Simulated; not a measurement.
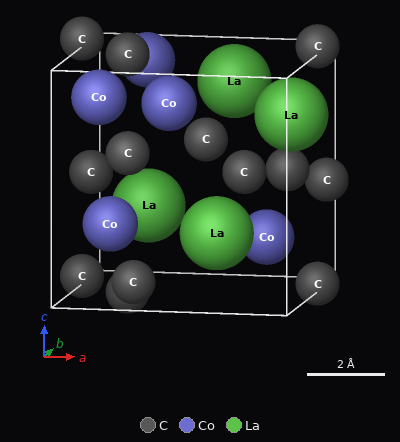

**Figure 1.** The starting structure (spheres-only view of the cell of the calculation, seen slightly off an axis). An atom can appear more than once, as a periodic image.

LaCoC₂: geometry relaxation (part 1 of 3)

The run: geometry relaxation of LaCoC₂ (disordered cell, 16 atoms in the cell). Method and program: DFT PBE, scalar-relativistic, plane waves, PAW, no spin polarisation.

The structure derives from a Materials Project entry. It belongs to a series of runs on one base structure; here: the quenched cell relaxed, volume free.

### The program's output
```
Engine: dft, aarch64-unknown-linux-gnu
Pseudopotentials: kind: paw
Pseudopotential: C, paw, valence charge 4, recommended cutoff 420 eV (normal), C.paw
Pseudopotential: Co, paw, valence charge 17, recommended cutoff 420 eV (normal), Co.paw
Pseudopotential: La, paw, valence charge 11, recommended cutoff 420 eV (normal), La.paw
Functional definition: PBE
  parameter kappa = 0.804
  parameter beta = 0.06672455060314922
  exchange = pbe_x(kappa = kappa, mu = beta*pi^2/3)
  correlation = pbe_c(beta = beta)
Crystal: 16 atoms, lattice volume = 250.288 Å³
Basis set: ecut = 420 eV, 4945 PW (Γ), exchange–correlation on 90×90×90 points (8 copies of the dense FFT grid, shifted against one another)
Bands: 88, of which v1, the nominal top of the filled ones, is band 72 counted from 1 (71 counted from 0)
Symmetry: 1 space group operations
Space group: P1 (ITA 1), of the structure as read, at distance tolerance 6.3e-5 Å
k-points: 1
Non-local potential: C, projectors of the file, l = 0: 2, l = 1: 2, l = 2: 1
Non-local potential: Co, projectors of the file, l = 0: 3, l = 1: 2, l = 2: 3, l = 3: 1
Non-local potential: La, projectors of the file, l = 0: 3, l = 1: 2, l = 2: 2, l = 3: 3
PAW form: soft (Blöchl's): semilocal exchange-correlation on the pseudo side does not see the compensation charge
PAW one-centre angular grid: C, 110 points (default); XC on 64 Gauss nodes
PAW one-centre angular grid: Co, 590 points (default); XC on 64 Gauss nodes
PAW one-centre angular grid: La, 590 points (default); XC on 64 Gauss nodes
Initial density: superposition of atomic densities (neutral atoms: chi_scale 0, normalization atom), corrected by the library's trained network
Initial wavefunctions: pseudopotential atomic-orbital guess
Functional: x = pbe(κ = 0.804, μ = 0.2195149727645171), c = pbe(β = 0.06672455060314922)
SCF iter   1: F=—  HF=-47510.657440 eV  |F-HF|=—  |Δ(HF+E_count)|=         —  Δρ=2.39e-2  dr2=1.24e0  ethr=1.77e-3  ⟨swp⟩=8.0  Hψ=370  notcnv=0
preconditioner: auto → Resta (q_TF=auto, 2.488 Å⁻¹)  ε∞=8.5  [insulator: Δε(μ)=0.155 eV  Ē_g=8.723 eV  σ=0.050 eV  W_gap=0.97  n_scr=80 (ndim 8)  ℏωp=23.9 eV  f_vac=0.000  D(μ)=4.13/eV (n_scr^D=26)  ε∞_Penn≈8.5]
SCF iter   2: F=—  HF=-47510.546214 eV  |F-HF|=—  |Δ(HF+E_count)|=   1.11e-1  Δρ=8.33e-3  dr2=1.34e-1  ethr=8.64e-4  ⟨swp⟩=3.0  Hψ=113  notcnv=0  defer=9
SCF iter   3: F=—  HF=-47510.525805 eV  |F-HF|=—  |Δ(HF+E_count)|=   2.04e-2  Δρ=3.73e-3  dr2=3.51e-2  ethr=9.30e-5  ⟨swp⟩=3.0  Hψ=161  notcnv=0  defer=9
SCF iter   4: F=—  HF=-47510.523786 eV  |F-HF|=—  |Δ(HF+E_count)|=   2.02e-3  Δρ=1.32e-3  dr2=4.23e-3  ethr=2.44e-5  ⟨swp⟩=2.0  Hψ=103  notcnv=0  defer=9
SCF iter   5: F=—  HF=-47510.523873 eV  |F-HF|=—  |Δ(HF+E_count)|=   8.64e-5  Δρ=5.93e-4  dr2=8.89e-4  ethr=2.94e-6  ⟨swp⟩=2.0  Hψ=100  notcnv=0  defer=9
SCF iter   6: F=—  HF=-47510.523843 eV  |F-HF|=—  |Δ(HF+E_count)|=   2.96e-5  Δρ=2.27e-4  dr2=1.16e-4  ethr=6.18e-7  ⟨swp⟩=3.0  Hψ=128  notcnv=0  defer=9
SCF iter   7: F=—  HF=-47510.523698 eV  |F-HF|=—  |Δ(HF+E_count)|=   1.45e-4  Δρ=1.21e-4  dr2=2.93e-5  ethr=8.09e-8  ⟨swp⟩=2.0  Hψ=97  notcnv=0  defer=9
SCF iter   8: F=—  HF=-47510.523694 eV  |F-HF|=—  |Δ(HF+E_count)|=   4.73e-6  Δρ=4.68e-5  dr2=4.22e-6  ethr=2.04e-8  ⟨swp⟩=2.0  Hψ=142  notcnv=0  defer=9
SCF iter   9: F=—  HF=-47510.523694 eV  |F-HF|=—  |Δ(HF+E_count)|=   5.24e-8  Δρ=1.26e-5  dr2=3.59e-7  ethr=2.93e-9  ⟨swp⟩=2.0  Hψ=114  notcnv=0  defer=9
SCF iter  10: F=-47510.523694 eV  HF=-47510.523694 eV  |F-HF|=6.29e-8  |Δ(HF+E_count)|=   4.42e-8  Δρ=7.24e-6  dr2=9.60e-8  ethr=6.94e-11  ⟨swp⟩=17.0  Hψ=522  notcnv=0
SCF 1 converged in 10 iterations: F = -47510.523694 eV  dr2 = 9.60e-8
  greatest PAW one-centre occupation: 1.000 electrons in one spin orbital (limit 2), on the Co atom at site 8 (counted from 0), in its partial waves of l = 1
relax step   1: F+E_penalty+E_count = -47510.52369358 eV  Δ(F+E_penalty+E_count) = +0.000e0 eV  max|allowed force component| = 1.296e0 eV/Å  Δτ_max = 0.0000 Å  P = -1.236 GPa  Ω = 250.288 Å³  fix = [alpha, beta, gamma, b/a, c/a]  reactions: b/a -0.907, c/a -1.010 GPa; alpha -2.733, beta -3.620, gamma +2.390 GPa/rad  (10 SCF iters, dr2 threshold 1.00e-7 eV, accepted)
Crystal: 16 atoms, lattice volume = 246.348 Å³
Basis set: ecut = 420 eV, 4801 PW (Γ), exchange–correlation on 90×90×90 points (8 copies of the dense FFT grid, shifted against one another)
Initial density: handed on by an earlier stage of this run
Initial wavefunctions: those handed on with the density
iter 1 solved again at ethr=1.67e-3 eV; its pass at ethr=3.10e-3 eV (dr2=2.41e0 eV) is discarded
SCF iter   1: F=—  HF=-47511.599441 eV  |F-HF|=—  |Δ(HF+E_count)|=         —  Δρ=2.48e-2  dr2=2.46e0  ethr=1.67e-3  ⟨swp⟩=1.0  Hψ=519  notcnv=0
preconditioner: auto → Resta (q_TF=auto, 2.495 Å⁻¹)  ε∞=8.6  [insulator: Δε(μ)=0.183 eV  Ē_g=8.772 eV  σ=0.050 eV  W_gap=0.99  n_scr=80 (ndim 8)  ℏωp=24.1 eV  f_vac=0.000  D(μ)=1.60/eV (n_scr^D=6)  ε∞_Penn≈8.6]
SCF iter   2: F=—  HF=-47511.282355 eV  |F-HF|=—  |Δ(HF+E_count)|=   3.17e-1  Δρ=9.51e-3  dr2=3.93e-1  ethr=1.67e-3  ⟨swp⟩=4.0  Hψ=133  notcnv=0
SCF iter   3: F=—  HF=-47511.210093 eV  |F-HF|=—  |Δ(HF+E_count)|=   7.23e-2  Δρ=2.85e-3  dr2=2.83e-2  ethr=2.73e-4  ⟨swp⟩=3.0  Hψ=138  notcnv=0  defer=11
SCF iter   4: F=—  HF=-47511.205775 eV  |F-HF|=—  |Δ(HF+E_count)|=   4.32e-3  Δρ=1.09e-3  dr2=2.46e-3  ethr=1.96e-5  ⟨swp⟩=2.0  Hψ=123  notcnv=0  defer=11
SCF iter   5: F=—  HF=-47511.205507 eV  |F-HF|=—  |Δ(HF+E_count)|=   2.68e-4  Δρ=5.11e-4  dr2=5.64e-4  ethr=1.71e-6  ⟨swp⟩=2.0  Hψ=114  notcnv=0  defer=11
SCF iter   6: F=—  HF=-47511.205535 eV  |F-HF|=—  |Δ(HF+E_count)|=   2.74e-5  Δρ=1.81e-4  dr2=6.73e-5  ethr=3.92e-7  ⟨swp⟩=2.0  Hψ=159  notcnv=0  defer=11
SCF iter   7: F=—  HF=-47511.205540 eV  |F-HF|=—  |Δ(HF+E_count)|=   4.95e-6  Δρ=5.54e-5  dr2=7.83e-6  ethr=4.67e-8  ⟨swp⟩=2.0  Hψ=99  notcnv=0  defer=11
SCF iter   8: F=—  HF=-47511.205541 eV  |F-HF|=—  |Δ(HF+E_count)|=   1.59e-6  Δρ=3.90e-5  dr2=2.76e-6  ethr=1.11e-9  ⟨swp⟩=17.0  Hψ=601  notcnv=0
SCF iter   9: F=-47511.205541 eV  HF=-47511.205541 eV  |F-HF|=7.64e-8  |Δ(HF+E_count)|=   4.02e-8  Δρ=9.18e-6  dr2=1.93e-7  ethr=1.11e-9  ⟨swp⟩=6.0  Hψ=355  notcnv=0
SCF 2 converged in 9 iterations: F = -47511.205541 eV  dr2 = 1.93e-7
[... from here on the iterations of each SCF are left out, up to the last one ...]
relax step   2: F+E_penalty+E_count = -47511.20554117 eV  Δ(F+E_penalty+E_count) = -6.818e-1 eV  max|allowed force component| = 8.350e-1 eV/Å  Δτ_max = 0.1949 Å  P = +0.163 GPa  Ω = 246.348 Å³  energy of the carried Pulay correction = +4.619e-3 eV  fix = [alpha, beta, gamma, b/a, c/a]  reactions: b/a -0.810, c/a -0.639 GPa; alpha -4.128, beta -2.730, gamma +2.030 GPa/rad  (9 SCF iters, dr2 threshold 1.60e-6 eV, accepted)
Crystal: 16 atoms, lattice volume = 244.500 Å³
preconditioner: auto → Resta (q_TF=auto, 2.498 Å⁻¹)  ε∞=8.7  [insulator: Δε(μ)=0.171 eV  Ē_g=8.754 eV  σ=0.050 eV  W_gap=0.98  n_scr=80 (ndim 8)  ℏωp=24.2 eV  f_vac=0.000  D(μ)=2.45/eV (n_scr^D=6)  ε∞_Penn≈8.7]
SCF 3 converged in 8 iterations: F = -47511.390923 eV  dr2 = 2.43e-7
relax step   3: F+E_penalty+E_count = -47511.39092252 eV  Δ(F+E_penalty+E_count) = -1.854e-1 eV  max|allowed force component| = 7.226e-1 eV/Å  Δτ_max = 0.1806 Å  P = +0.513 GPa  Ω = 244.500 Å³  energy of the carried Pulay correction = +6.811e-3 eV  fix = [alpha, beta, gamma, b/a, c/a]  reactions: b/a -0.236, c/a -1.151 GPa; alpha -4.254, beta -2.633, gamma +1.534 GPa/rad  (8 SCF iters, dr2 threshold 1.60e-6 eV, accepted)
Crystal: 16 atoms, lattice volume = 242.067 Å³
Basis set: ecut = 420 eV, 4729 PW (Γ), exchange–correlation on 90×90×90 points (8 copies of the dense FFT grid, shifted against one another)
preconditioner: auto → Resta (q_TF=auto, 2.502 Å⁻¹)  ε∞=8.8  [insulator: Δε(μ)=0.267 eV  Ē_g=8.735 eV  σ=0.050 eV  W_gap=1.00  n_scr=80 (ndim 8)  ℏωp=24.3 eV  f_vac=0.000  D(μ)=0.04/eV (n_scr^D=0)  ε∞_Penn≈8.8]
SCF 4 converged in 8 iterations: F = -47511.583116 eV  dr2 = 4.76e-7
relax step   4: F+E_penalty+E_count = -47511.58311612 eV  Δ(F+E_penalty+E_count) = -1.922e-1 eV  max|allowed force component| = 6.301e-1 eV/Å  Δτ_max = 0.2000 Å  P = +0.557 GPa  Ω = 242.067 Å³  energy of the carried Pulay correction = +9.722e-3 eV  fix = [alpha, beta, gamma, b/a, c/a]  reactions: b/a -1.760, c/a +0.132 GPa; alpha -4.409, beta -3.412, gamma +1.265 GPa/rad  (8 SCF iters, dr2 threshold 1.60e-6 eV, accepted)
Crystal: 16 atoms, lattice volume = 243.954 Å³
preconditioner: auto → Resta (q_TF=auto, 2.499 Å⁻¹)  ε∞=8.7  [insulator: Δε(μ)=0.229 eV  Ē_g=8.733 eV  σ=0.050 eV  W_gap=1.00  n_scr=80 (ndim 8)  ℏωp=24.2 eV  f_vac=0.000  D(μ)=0.24/eV (n_scr^D=0)  ε∞_Penn≈8.7]
SCF 5 converged in 7 iterations: F = -47511.728573 eV  dr2 = 8.66e-7
relax step   5: F+E_penalty+E_count = -47511.72857293 eV  Δ(F+E_penalty+E_count) = -1.455e-1 eV  max|allowed force component| = 4.134e-1 eV/Å  Δτ_max = 0.0739 Å  P = -0.236 GPa  Ω = 243.954 Å³  energy of the carried Pulay correction = +7.462e-3 eV  fix = [alpha, beta, gamma, b/a, c/a]  reactions: b/a -1.271, c/a -0.551 GPa; alpha -4.900, beta -2.943, gamma +1.032 GPa/rad  (7 SCF iters, dr2 threshold 1.60e-6 eV, accepted)
Crystal: 16 atoms, lattice volume = 244.288 Å³
preconditioner: auto → Resta (q_TF=auto, 2.498 Å⁻¹)  ε∞=8.7  [insulator: Δε(μ)=0.359 eV  Ē_g=8.724 eV  σ=0.050 eV  W_gap=1.00  n_scr=80 (ndim 8)  ℏωp=24.2 eV  f_vac=0.001  D(μ)=0.00/eV (n_scr^D=0)  ε∞_Penn≈8.7]
SCF 6 converged in 8 iterations: F = -47511.846606 eV  dr2 = 4.15e-7
relax step   6: F+E_penalty+E_count = -47511.84660581 eV  Δ(F+E_penalty+E_count) = -1.180e-1 eV  max|allowed force component| = 5.737e-1 eV/Å  Δτ_max = 0.1165 Å  P = -0.130 GPa  Ω = 244.288 Å³  energy of the carried Pulay correction = +7.064e-3 eV  fix = [alpha, beta, gamma, b/a, c/a]  reactions: b/a -0.499, c/a -1.862 GPa; alpha -5.309, beta -2.783, gamma +0.454 GPa/rad  (8 SCF iters, dr2 threshold 1.60e-6 eV, accepted)
Crystal: 16 atoms, lattice volume = 244.911 Å³
preconditioner: auto → Resta (q_TF=auto, 2.497 Å⁻¹)  ε∞=8.7  [insulator: Δε(μ)=0.354 eV  Ē_g=8.734 eV  σ=0.050 eV  W_gap=1.00  n_scr=80 (ndim 8)  ℏωp=24.2 eV  f_vac=0.001  D(μ)=0.00/eV (n_scr^D=0)  ε∞_Penn≈8.7]
SCF 7 converged in 7 iterations: F = -47511.934247 eV  dr2 = 1.48e-6
relax step   7: F+E_penalty+E_count = -47511.93424667 eV  Δ(F+E_penalty+E_count) = -8.764e-2 eV  max|allowed force component| = 7.866e-1 eV/Å  Δτ_max = 0.0711 Å  P = -0.147 GPa  Ω = 244.911 Å³  energy of the carried Pulay correction = +6.323e-3 eV  fix = [alpha, beta, gamma, b/a, c/a]  reactions: b/a -0.012, c/a -2.310 GPa; alpha -5.111, beta -2.718, gamma +0.083 GPa/rad  (7 SCF iters, dr2 threshold 1.60e-6 eV, accepted)
Crystal: 16 atoms, lattice volume = 245.036 Å³
preconditioner: auto → Resta (q_TF=auto, 2.497 Å⁻¹)  ε∞=8.7  [insulator: Δε(μ)=0.416 eV  Ē_g=8.725 eV  σ=0.050 eV  W_gap=1.00  n_scr=80 (ndim 8)  ℏωp=24.2 eV  f_vac=0.001  D(μ)=0.00/eV (n_scr^D=0)  ε∞_Penn≈8.7]
SCF 8 converged in 8 iterations: F = -47512.038628 eV  dr2 = 9.45e-7
relax step   8: F+E_penalty+E_count = -47512.03862792 eV  Δ(F+E_penalty+E_count) = -1.044e-1 eV  max|allowed force component| = 8.599e-1 eV/Å  Δτ_max = 0.1588 Å  P = -0.401 GPa  Ω = 245.036 Å³  energy of the carried Pulay correction = +6.174e-3 eV  fix = [alpha, beta, gamma, b/a, c/a]  reactions: b/a +0.937, c/a -3.003 GPa; alpha -4.702, beta -2.949, gamma +0.051 GPa/rad  (8 SCF iters, dr2 threshold 1.60e-6 eV, accepted)
Crystal: 16 atoms, lattice volume = 241.583 Å³
preconditioner: auto → Resta (q_TF=auto, 2.503 Å⁻¹)  ε∞=8.7  [insulator: Δε(μ)=0.372 eV  Ē_g=8.767 eV  σ=0.050 eV  W_gap=1.00  n_scr=80 (ndim 8)  ℏωp=24.4 eV  f_vac=0.001  D(μ)=0.00/eV (n_scr^D=0)  ε∞_Penn≈8.7]
SCF 9 converged in 8 iterations: F = -47512.109592 eV  dr2 = 4.42e-7
relax step   9: F+E_penalty+E_count = -47512.10959159 eV  Δ(F+E_penalty+E_count) = -7.096e-2 eV  max|allowed force component| = 9.267e-1 eV/Å  Δτ_max = 0.2000 Å  P = +0.947 GPa  Ω = 241.583 Å³  energy of the carried Pulay correction = +1.030e-2 eV  fix = [alpha, beta, gamma, b/a, c/a]  reactions: b/a +1.272, c/a -2.206 GPa; alpha -5.196, beta -2.469, gamma +0.120 GPa/rad  (8 SCF iters, dr2 threshold 1.60e-6 eV, accepted)
Crystal: 16 atoms, lattice volume = 243.491 Å³
preconditioner: auto → Resta (q_TF=auto, 2.500 Å⁻¹)  ε∞=8.7  [insulator: Δε(μ)=0.425 eV  Ē_g=8.731 eV  σ=0.050 eV  W_gap=1.00  n_scr=80 (ndim 8)  ℏωp=24.3 eV  f_vac=0.000  D(μ)=0.00/eV (n_scr^D=0)  ε∞_Penn≈8.7]
SCF 10 converged in 8 iterations: F = -47512.217605 eV  dr2 = 2.13e-7
relax step  10: F+E_penalty+E_count = -47512.21760458 eV  Δ(F+E_penalty+E_count) = -1.080e-1 eV  max|allowed force component| = 2.483e-1 eV/Å  Δτ_max = 0.0790 Å  P = -0.096 GPa  Ω = 243.491 Å³  energy of the carried Pulay correction = +8.014e-3 eV  fix = [alpha, beta, gamma, b/a, c/a]  reactions: b/a +1.134, c/a -2.981 GPa; alpha -4.731, beta -2.589, gamma +0.012 GPa/rad  (8 SCF iters, dr2 threshold 1.60e-6 eV, accepted)
Crystal: 16 atoms, lattice volume = 243.122 Å³
preconditioner: auto → Resta (q_TF=auto, 2.500 Å⁻¹)  ε∞=8.7  [insulator: Δε(μ)=0.453 eV  Ē_g=8.730 eV  σ=0.050 eV  W_gap=1.00  n_scr=80 (ndim 8)  ℏωp=24.3 eV  f_vac=0.001  D(μ)=0.00/eV (n_scr^D=0)  ε∞_Penn≈8.7]
SCF 11 converged in 7 iterations: F = -47512.222539 eV  dr2 = 3.52e-7
relax step  11: F+E_penalty+E_count = -47512.22253915 eV  Δ(F+E_penalty+E_count) = -4.935e-3 eV  max|allowed force component| = 1.879e-1 eV/Å  Δτ_max = 0.0513 Å  P = +0.054 GPa  Ω = 243.122 Å³  energy of the carried Pulay correction = +8.456e-3 eV  fix = [alpha, beta, gamma, b/a, c/a]  reactions: b/a +1.333, c/a -3.035 GPa; alpha -4.817, beta -2.812, gamma +0.112 GPa/rad  (7 SCF iters, dr2 threshold 1.60e-6 eV, accepted)
Crystal: 16 atoms, lattice volume = 243.030 Å³
preconditioner: auto → Resta (q_TF=auto, 2.500 Å⁻¹)  ε∞=8.7  [insulator: Δε(μ)=0.422 eV  Ē_g=8.741 eV  σ=0.050 eV  W_gap=1.00  n_scr=80 (ndim 8)  ℏωp=24.3 eV  f_vac=0.000  D(μ)=0.00/eV (n_scr^D=0)  ε∞_Penn≈8.7]
SCF 12 converged in 6 iterations: F = -47512.233623 eV  dr2 = 4.23e-7
relax step  12: F+E_penalty+E_count = -47512.23362265 eV  Δ(F+E_penalty+E_count) = -1.108e-2 eV  max|allowed force component| = 1.241e-1 eV/Å  Δτ_max = 0.0323 Å  P = -0.031 GPa  Ω = 243.030 Å³  energy of the carried Pulay correction = +8.566e-3 eV  fix = [alpha, beta, gamma, b/a, c/a]  reactions: b/a +1.347, c/a -3.034 GPa; alpha -4.819, beta -2.780, gamma +0.224 GPa/rad  (6 SCF iters, dr2 threshold 1.60e-6 eV, accepted)
Crystal: 16 atoms, lattice volume = 242.714 Å³
preconditioner: auto → Resta (q_TF=auto, 2.501 Å⁻¹)  ε∞=8.7  [insulator: Δε(μ)=0.447 eV  Ē_g=8.744 eV  σ=0.050 eV  W_gap=1.00  n_scr=80 (ndim 8)  ℏωp=24.3 eV  f_vac=0.001  D(μ)=0.00/eV (n_scr^D=0)  ε∞_Penn≈8.7]
SCF 13 converged in 6 iterations: F = -47512.233137 eV  dr2 = 4.88e-7
relax step  13: F+E_penalty+E_count = -47512.23313665 eV  Δ(F+E_penalty+E_count) = +4.860e-4 eV  max|allowed force component| = 1.325e-1 eV/Å  Δτ_max = 0.0315 Å  P = +0.170 GPa  Ω = 242.714 Å³  energy of the carried Pulay correction = +8.945e-3 eV  fix = [alpha, beta, gamma, b/a, c/a]  (6 SCF iters, dr2 threshold 9.62e-7 eV, rejected (line search))
Crystal: 16 atoms, lattice volume = 243.008 Å³
preconditioner: auto → Resta (q_TF=auto, 2.500 Å⁻¹)  ε∞=8.7  [insulator: Δε(μ)=0.436 eV  Ē_g=8.736 eV  σ=0.050 eV  W_gap=1.00  n_scr=80 (ndim 8)  ℏωp=24.3 eV  f_vac=0.001  D(μ)=0.00/eV (n_scr^D=0)  ε∞_Penn≈8.7]
SCF 14 converged in 8 iterations: F = -47512.236535 eV  dr2 = 2.64e-9
```

Cost: the PBE cell relaxation behind this (16 atoms in its input) took 12 s on 8 threads of Arm Neoverse V1, with a peak memory of 0.45 GiB. The command was `dft run input.yaml --threads 8 --pin off --max-ram 14336MiB --backend cpu --events-out ev --progress --plain --runs-dir out`. The host was shared with other jobs. The program was a development build.
